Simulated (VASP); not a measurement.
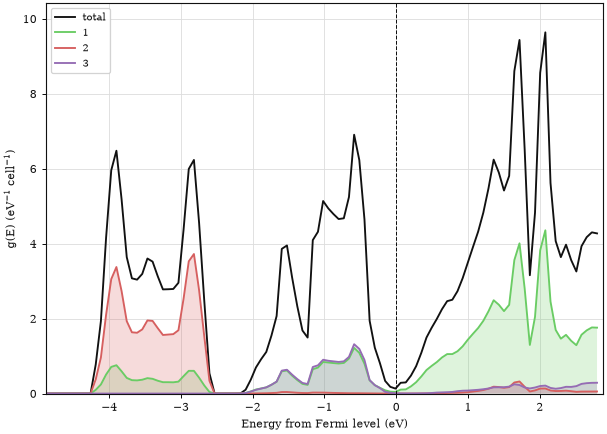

Density of states. Energies are counted from the Fermi level. The partial curves are projected inside the PAW spheres; the rest of the total lies in parts that aren't drawn and between the spheres.

Structure: cubic antiperovskite-type Ba3PbO, space group Pm-3m, 5 atoms in the cell; cubic a = 5.459 Å.

Computed with VASP: PBE, VASP PAW PBE potentials, release 64 (Ba_sv, Pb_d, O), no spin polarisation, no spin-orbit coupling, 5×5×5 k mesh in the self-consistent step, 520 eV cutoff, Fermi-Dirac smearing of 0.01 eV.

Question: Assign each number in the legend. The candidates: Ba, O, Pb.

Answer: 1 is Ba; 2 is O; 3 is Pb.

Question: Metal or insulator, and how many states lie at the Fermi level?

Answer: It is a metal. The density of states is about 0.21 per eV and cell at the Fermi level (mean within 0.1 eV) and changes fast nearby: within 0.3 eV it runs from 0.13 to 1.2 per eV and cell.

The density of states was taken on a 8×8×8 mesh with the tetrahedron method. Spin-orbit coupling is left out, which matters for Pb. The bands overlap only a little at an even electron count, and semilocal functionals can close small gaps, so the real material need not be a metal.

Timing: the VASP run behind this (5 atoms in its input) took 4.6 min on one MPI rank of Intel Xeon Platinum 8375C (Ice Lake). The command was `mpirun -np 1 vasp_std > vasp.out`. The host was shared, so the time is rough.
